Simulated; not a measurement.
Run report: Ti12H, geometry relaxation (part 2 of 2)

Ti12H (slab, 13 atoms in the cell); DFT PBE, scalar-relativistic, plane waves, PAW, PAW set soft_1, no spin polarisation; cutoff 420 eV, 5×5×1 k-mesh, Gaussian smearing of 0.1 eV. The structure derives from an entry of the Crystallography Open Database. The input holds or restrains some coordinates.

Geometry of the input (Å; fractional positions):
```
5.8151  0.0000  0.0000
0.0000  5.8151  0.0000
0.0000  0.0000  19.3060
Ti 0.2500  0.2500  0.2072
Ti 0.2500  0.7500  0.2072
Ti 0.7500  0.2500  0.2072
Ti 0.7500  0.7500  0.2072
Ti 0.0000  0.0000  0.3058
Ti 0.0000  0.5000  0.3058
Ti 0.5000  0.0000  0.3058
Ti 0.5000  0.5000  0.3058
Ti 0.2500  0.2500  0.4043
Ti 0.2500  0.7500  0.4043
Ti 0.7500  0.2500  0.4043
Ti 0.7500  0.7500  0.4043
H  0.2500  0.5000  0.4624
```

```
WARN: The output density's exchange-correlation potential varies sharply where the density is thin. Do not read a vacuum level from v_tot or v_xc, or from such a field of the output density. On a cell that repeats whose density bears no net charge and no dipole along the vacuum's axis use v_es (v_loc + v_h of the components); under efield.dipole_correction with no amplitude use v_es + v_field, which holds any external_charges[].barrier, or the levels of the report's work_function block, which leave it out; under a non-zero efield.amplitude the vacuum is tilted and has no level; on a cell that repeats and bears such a dipole with no correction it is tilted too, and efield.dipole_correction with no amplitude gives each side of its ramp a level where efield: is served; in a cell that repeats whose density bears a net charge (total_charge, or a fill off its count) it is curved and has none; of a slab under crystal.periodic whose density bears no net charge use v_es, which has a level on each side, short of where the two are joined; of another it falls or rises all the way out and has none; of a slab beside external_charges read slab_vacuum_level instead, which it has where they leave it neutral. The grid or the basis barely resolves most such structure, and the values can differ between equally converged runs; as a rule a tighter scf.convergence.dr2_threshold does not remove it. Where the density itself ripples (under the LDA too) a higher basis.ecutwfc lessens it. The files hold the spikes' plane waves up to the density's cutoff. Files: v_tot_of_output_density and the like, and their columns of v_z.tsv (output.write_potential); v_xc_of_output_density and the like, and their columns of v_comp_z.tsv (output.write_potential_components). Measured: with its Gaussian average of σ = 0.25 Å subtracted twice, the exchange-correlation potential is over 0.1 eV at 3411 of the grid points where the equally averaged density (valence and model cores) is under 1e-3 e/Å³, and 0.795 eV at the most among them, at an averaged density of 2.0e-7 e/Å³. The input density's (outcome.potential() and, of a run that writes arrays, v_tot and v_xc) is over 0.1 eV, so measured, at 18 points of its own thin density, 0.146 eV at the most. See output.write_potential in the manual, Limitations
SCF converged after 5 iterations
Free energy (F): -30004.942495 eV
Harris-Foulkes:  -30004.942495 eV  (|F-HF|=1.05e-8)
Internal energy: -30004.804318 eV  (E = F + TS)
E sigma→0 (E₀):  -30004.873407 eV
Entropy (-TS):   -0.138177 eV (-10.629 meV/atom)
Fermi energy:    1.665522 eV
Dipole field:    D = -0.014385 V/Å  (p = -0.051899 e·Å, saw-weighted, corrected)
Work function:   Φ+ = 4.1015 eV   Φ− = 3.8238 eV
Levels:          The Fermi level and band energies are counted from a zero that moves with the ramp; work functions are not
--- Per-component energies (eV) ---
  E_band       = -3554.561740
  E_kinetic    = 3385.679940
  E_local      = -101635.643418  (includes V_loc(G=0)·N_el)
  E_nonlocal   = 731.965388
  E_hartree    = 48902.146230
  E_xc         = -1395.442668
  E_vxc        = -1746.874805  (∫ρ·V_xc dr)
  E_paw        = -12509.784148  (= ΣΔE_a)
  E_vpaw       = -2092.860758  (= ΣTr[D̂ρ^β])
  E_aug_tail   = -0.001826  (compensation charges beyond the density's cutoff)
  E_efield     = 0.000373  (sawtooth field / dipole correction)
  E_vefield    = -1.122903  (∫n·V_field dr)
  E_ewald      = 32516.275811
  E_smearing   = -0.138177  (= −TS)
  E_closure    = -0.000000  (closes the sum)
  Σ components = -30004.942495   (vs F -30004.942495, Δ=0.00e0)
--- Forces (eV/Å), atoms counted from 1 ---
  atom   1  Ti     0.00000000    -0.01001556    -0.00322657
  atom   2  Ti     0.00000000     0.01001556    -0.00322657
  atom   3  Ti     0.00000000    -0.00812886     0.04485437
  atom   4  Ti     0.00000000     0.00812886     0.04485437
  atom   5  Ti    -0.11979631     0.00000000    -0.18705459
  atom   6  Ti    -0.06950406     0.00000000    -0.14930647
  atom   7  Ti     0.11979631     0.00000000    -0.18705459
  atom   8  Ti     0.06950406     0.00000000    -0.14930647
  atom   9  Ti     0.00000000     0.75886674     0.30881413
  atom  10  Ti     0.00000000    -0.75886674     0.30881413
  atom  11  Ti     0.00000000    -0.13094755    -0.02335000
  atom  12  Ti     0.00000000     0.13094755    -0.02335000
  atom  13  H      0.00000000     0.00000000     0.01851499
  max |Σ_I F_I| component: 2.33e-5 eV/Å
--- Band table (eV; the first three rows and the last of 9) ---
  k-point 0: bands = ["-55.1269", "-55.0914", "-55.0784", "-55.0429", "-55.0414", "-55.0263", "-55.0013", "-54.9833", "-54.6639", "-54.6389", "-54.6331", "-54.5932", "-31.6284", "-31.5949", "-31.5880", "-31.5772", "-31.5696", "-31.5362", "-31.5337", "-31.4851", "-31.4836", "-31.4740", "-31.4456", "-31.4378", "-31.4289", "-31.3912", "-31.3845", "-31.3574", "-31.1709", "-31.1676", "-31.1324", "-31.1213", "-31.1038", "-31.0876", "-31.0814", "-31.0684", "-31.0075", "-30.9979", "-30.9799", "-30.9750", "-30.8551", "-30.8140", "-30.7857", "-30.7825", "-30.7578", "-30.7468", "-30.7361", "-30.7335", "-3.7612", "-2.5089", "-1.3251", "-0.8022", "-0.7293", "-0.6848", "-0.5238", "-0.4493", "-0.3482", "-0.2199", "0.0595", "0.1292", "0.2627", "0.2927", "0.3313", "0.4205", "1.0760", "1.3837", "1.4220", "1.5248", "1.5311", "1.6079", "1.6196", "1.6821", "1.6852", "1.7372", "2.3356", "2.4523", "2.5098", "2.5145", "2.5201", "2.5212", "2.5215", "2.5526", "2.5583", "2.5619", "2.6117", "2.7548", "2.7606"]
  k-point 1: bands = ["-55.1222", "-55.0869", "-55.0829", "-55.0476", "-55.0376", "-55.0223", "-55.0051", "-54.9875", "-54.6622", "-54.6354", "-54.6348", "-54.5967", "-31.6122", "-31.5823", "-31.5757", "-31.5588", "-31.5519", "-31.5278", "-31.5150", "-31.4846", "-31.4797", "-31.4540", "-31.4529", "-31.4470", "-31.4079", "-31.3948", "-31.3717", "-31.3623", "-31.2022", "-31.1768", "-31.1612", "-31.1332", "-31.1181", "-31.1089", "-31.1073", "-31.0864", "-30.9975", "-30.9794", "-30.9687", "-30.9603", "-30.8472", "-30.8026", "-30.7901", "-30.7795", "-30.7749", "-30.7660", "-30.7572", "-30.7336", "-3.5577", "-2.3869", "-1.2212", "-1.1291", "-0.6437", "-0.5653", "-0.4171", "-0.3872", "-0.3516", "-0.1075", "0.1524", "0.1608", "0.3402", "0.3875", "0.4624", "0.4771", "1.1307", "1.2179", "1.2686", "1.3441", "1.3539", "1.5223", "1.5770", "1.6184", "1.7024", "1.8207", "2.0666", "2.1199", "2.4762", "2.5177", "2.5448", "2.5783", "2.6104", "2.6197", "2.6402", "2.6733", "2.7546", "2.7865", "2.8768"]
  k-point 2: bands = ["-55.1099", "-55.0949", "-55.0750", "-55.0600", "-55.0276", "-55.0152", "-55.0116", "-54.9984", "-54.6588", "-54.6380", "-54.6279", "-54.6043", "-31.5807", "-31.5549", "-31.5431", "-31.5312", "-31.5232", "-31.5156", "-31.5035", "-31.4890", "-31.4877", "-31.4857", "-31.4260", "-31.4003", "-31.3832", "-31.3623", "-31.3409", "-31.3057", "-31.2899", "-31.2682", "-31.2325", "-31.1959", "-31.1446", "-31.1241", "-31.1094", "-31.0976", "-30.9805", "-30.9607", "-30.9248", "-30.9144", "-30.8450", "-30.8383", "-30.8302", "-30.8017", "-30.7884", "-30.7745", "-30.7561", "-30.7337", "-3.0023", "-2.2603", "-1.8684", "-1.0120", "-0.5730", "-0.2541", "-0.2026", "-0.1361", "-0.1182", "0.0971", "0.1849", "0.3276", "0.3944", "0.4366", "0.6432", "0.7446", "0.8404", "0.9283", "0.9739", "0.9805", "1.2850", "1.4141", "1.5761", "1.6197", "1.7127", "1.7380", "1.8169", "1.8611", "2.2855", "2.5995", "2.6027", "2.7247", "2.7629", "2.7756", "2.8227", "2.8489", "2.8696", "2.9221", "3.0227"]
  k-point 8: bands = ["-55.1042", "-55.0901", "-55.0608", "-55.0466", "-55.0427", "-55.0290", "-55.0169", "-55.0030", "-54.6480", "-54.6384", "-54.6264", "-54.6160", "-31.5562", "-31.5358", "-31.5037", "-31.4938", "-31.4904", "-31.4771", "-31.4616", "-31.4349", "-31.4118", "-31.4041", "-31.3927", "-31.3741", "-31.3704", "-31.3544", "-31.3442", "-31.3165", "-31.2971", "-31.2888", "-31.2550", "-31.2486", "-31.2406", "-31.2345", "-31.2292", "-31.2012", "-30.9242", "-30.9109", "-30.9047", "-30.9015", "-30.8565", "-30.8378", "-30.8359", "-30.8279", "-30.8031", "-30.7892", "-30.7823", "-30.7743", "-2.4898", "-1.8896", "-1.3691", "-1.2465", "-0.8221", "-0.4148", "-0.0261", "0.0940", "0.2589", "0.3910", "0.4801", "0.5038", "0.6166", "0.8028", "0.8548", "0.8735", "0.9288", "1.1176", "1.1895", "1.1998", "1.2223", "1.2981", "1.3858", "1.4799", "1.4897", "1.5348", "1.5696", "1.8069", "2.0679", "2.2856", "2.3401", "2.3657", "2.4422", "2.5096", "2.5640", "2.6073", "2.6317", "2.6500", "2.8064"]
--- Relaxed structure (3 steps of the walk, 3 accepted, 0 SCFs on fresh bases) ---
  F+E_penalty+E_count = -30004.94249541 eV   max|allowed force component| = 1.851e-2 eV/Å
  atoms:
    - { symbol: Ti, position: [0.25, 0.25, 0.2071896621] }
    - { symbol: Ti, position: [0.25, 0.7499999999999999, 0.2071896621] }
    - { symbol: Ti, position: [0.7499999999999999, 0.25, 0.2071896621] }
    - { symbol: Ti, position: [0.7499999999999999, 0.7499999999999999, 0.2071896621] }
    - { symbol: Ti, position: [0.0, 0.0, 0.3057583574] }
    - { symbol: Ti, position: [0.0, 0.5, 0.3057583574] }
    - { symbol: Ti, position: [0.5, 0.0, 0.3057583574] }
    - { symbol: Ti, position: [0.5, 0.5, 0.3057583574] }
    - { symbol: Ti, position: [0.25, 0.25, 0.4043297214] }
    - { symbol: Ti, position: [0.25, 0.7499999999999999, 0.4043297214] }
    - { symbol: Ti, position: [0.7499999999999999, 0.25, 0.4043297214] }
    - { symbol: Ti, position: [0.7499999999999999, 0.7499999999999999, 0.4043297214] }
    - { symbol: H, position: [0.25, 0.5, 0.47204290248163727] }
```

## Trajectory as extended XYZ (Å, eV, eV/Å), 3 frames, from step=1 to step=3
```
13
Lattice="5.8151 0.0000 0.0000 0.0000 5.8151 0.0000 0.0000 0.0000 19.3060" Properties=species:S:1:pos:R:3:forces:R:3 step=1 energy=-30004.87016
Ti    1.4538    1.4538    4.0000    0.0000  -0.0111   0.0070
Ti    1.4538    4.3613    4.0000    0.0000   0.0111   0.0070
Ti    4.3613    1.4538    4.0000    0.0000  -0.0119   0.0538
Ti    4.3613    4.3613    4.0000    0.0000   0.0119   0.0538
Ti    0.0000    0.0000    5.9030   -0.1436   0.0000  -0.2307
Ti    0.0000    2.9075    5.9030   -0.0524   0.0000  -0.1706
Ti    2.9075    0.0000    5.9030    0.1436   0.0000  -0.2307
Ti    2.9075    2.9075    5.9030    0.0524   0.0000  -0.1706
Ti    1.4538    1.4538    7.8060    0.0000   0.4826  -0.0095
Ti    1.4538    4.3613    7.8060    0.0000  -0.4826  -0.0095
Ti    4.3613    1.4538    7.8060    0.0000  -0.1585  -0.0344
Ti    4.3613    4.3613    7.8060    0.0000   0.1585  -0.0344
H     1.4538    2.9075    8.9276    0.0000   0.0000   0.7750
13
Lattice="5.8151 0.0000 0.0000 0.0000 5.8151 0.0000 0.0000 0.0000 19.3060" Properties=species:S:1:pos:R:3:forces:R:3 step=2 energy=-30004.94248
Ti    1.4538    1.4538    4.0000    0.0000  -0.0100  -0.0033
Ti    1.4538    4.3613    4.0000    0.0000   0.0100  -0.0033
Ti    4.3613    1.4538    4.0000    0.0000  -0.0081   0.0445
Ti    4.3613    4.3613    4.0000    0.0000   0.0081   0.0445
Ti    0.0000    0.0000    5.9030   -0.1199   0.0000  -0.1878
Ti    0.0000    2.9075    5.9030   -0.0701   0.0000  -0.1506
Ti    2.9075    0.0000    5.9030    0.1199   0.0000  -0.1878
Ti    2.9075    2.9075    5.9030    0.0701   0.0000  -0.1506
Ti    1.4538    1.4538    7.8060    0.0000   0.7586   0.3090
Ti    1.4538    4.3613    7.8060    0.0000  -0.7586   0.3090
Ti    4.3613    1.4538    7.8060    0.0000  -0.1309  -0.0237
Ti    4.3613    4.3613    7.8060    0.0000   0.1309  -0.0237
H     1.4538    2.9075    9.1133    0.0000   0.0000   0.0193
13
Lattice="5.8151 0.0000 0.0000 0.0000 5.8151 0.0000 0.0000 0.0000 19.3060" Properties=species:S:1:pos:R:3:forces:R:3 step=3 energy=-30004.94249
Ti    1.4538    1.4538    4.0000    0.0000  -0.0100  -0.0032
Ti    1.4538    4.3613    4.0000    0.0000   0.0100  -0.0032
Ti    4.3613    1.4538    4.0000    0.0000  -0.0081   0.0449
Ti    4.3613    4.3613    4.0000    0.0000   0.0081   0.0449
Ti    0.0000    0.0000    5.9030   -0.1198   0.0000  -0.1871
Ti    0.0000    2.9075    5.9030   -0.0695   0.0000  -0.1493
Ti    2.9075    0.0000    5.9030    0.1198   0.0000  -0.1871
Ti    2.9075    2.9075    5.9030    0.0695   0.0000  -0.1493
Ti    1.4538    1.4538    7.8060    0.0000   0.7589   0.3088
Ti    1.4538    4.3613    7.8060    0.0000  -0.7589   0.3088
Ti    4.3613    1.4538    7.8060    0.0000  -0.1309  -0.0233
Ti    4.3613    4.3613    7.8060    0.0000   0.1309  -0.0233
H     1.4538    2.9075    9.1133    0.0000   0.0000   0.0185
```

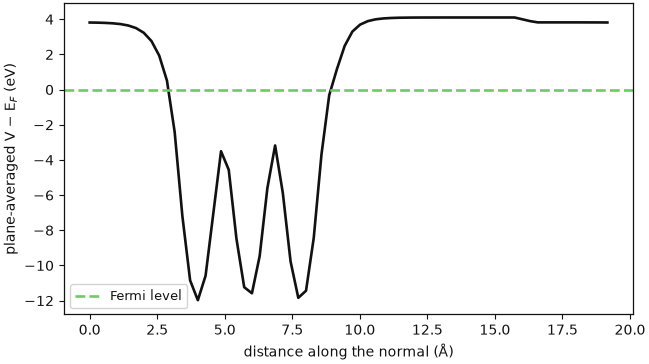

**Figure 1.** Plane average of the electrostatic potential energy of an electron across the cell, from the Fermi level. The vacuum level lies 4.10 eV above the Fermi level on the upper side and 3.82 eV on the lower.

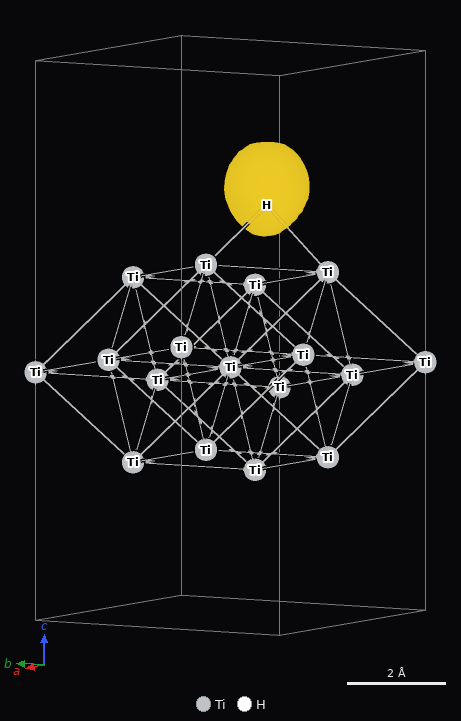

**Figure 2.** Isosurface of the ELF at 0.85 (yellow), seen at an oblique angle. Core shells and regions of very low density are left out. Sticks mark near contacts. Profiles from the grid: Ti–H (1.96 Å): the ELF climbs to about 1 towards the hydrogen, as it does in any bond to H. Ti–Ti (2.80 Å): the ELF is about 0.20 at the midpoint; no localised pair between them. In a PAW calculation such maps are meaningful between the atoms, not at the nuclei.

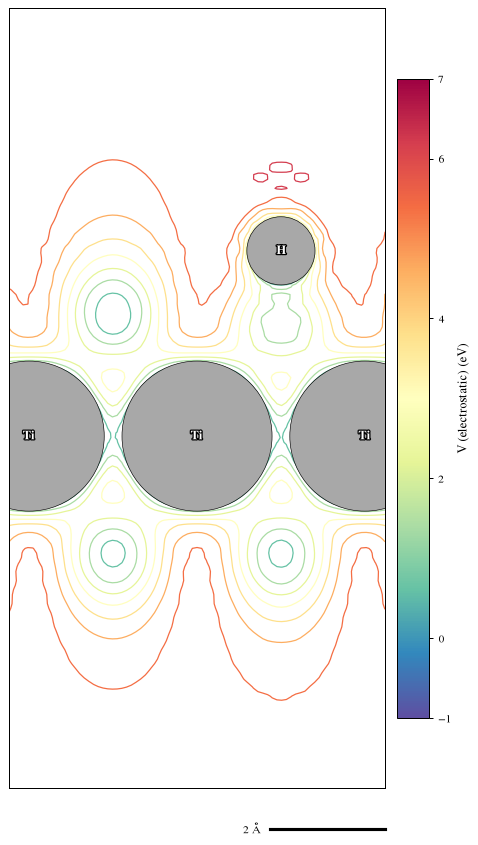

**Figure 3.** Electrostatic potential (local pseudopotential plus Hartree) felt by an electron on the (010) plane of the calculation cell, a cut from vacuum to vacuum. Grey discs, where drawn, cover atomic cores. The section cuts through Ti and H sites.

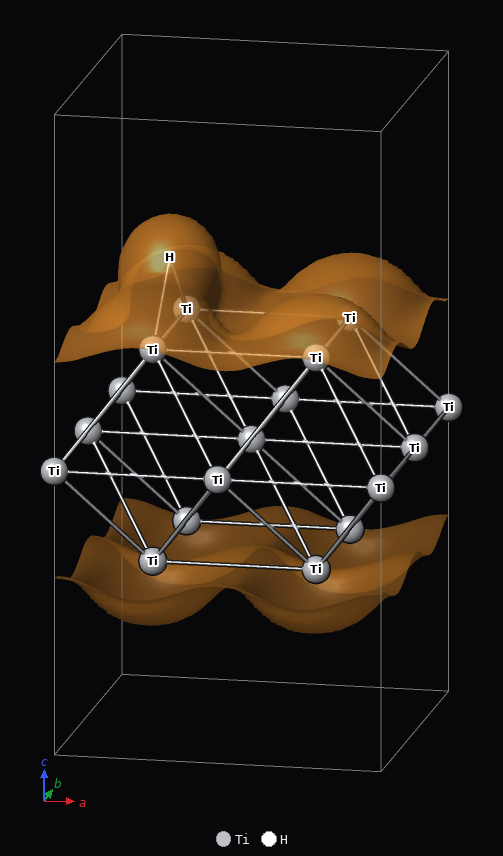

**Figure 4.** Isosurface of the valence pseudo-density at 0.15 e/Å³ (orange), seen slightly off an axis. Sticks mark near contacts. At this value the density is joined into sheets; it holds about 95 % of the electrons treated as valence (semicore included). On the grid the lowest density along these lines, outside the cores, is 0.36 e/Å³ (Ti–H, 1.96 Å), 0.22 e/Å³ (Ti–Ti, 2.80 Å) and 0.19 e/Å³ (Ti–Ti, 2.91 Å).

## Summary

| quantity | value |
| --- | --- |
| outcome | converged under the restraints of the input |
| electrons treated | 145 |
| free energy | −30004.9425 eV |
| work function, top face | 4.10 eV |
| work function, bottom face | 3.82 eV |
| Fermi energy | 1.666 eV |
| gap on the k-point mesh | none (metallic) |
| final volume | 652.84 Å³ |
| work function (upper face) | 4.10 eV |
| largest force (length of the vector) at the end, held atoms and coordinates included | 0.819 eV/Å |
| hardware | 4 threads of Arm Neoverse V1, 24 GiB of memory available, shared host |
| wall time | 63 s (CPU time 4 min) |
| peak memory | 1.5 GiB |

Notes on the run: the exchange-correlation potential is rough where the density is thin.
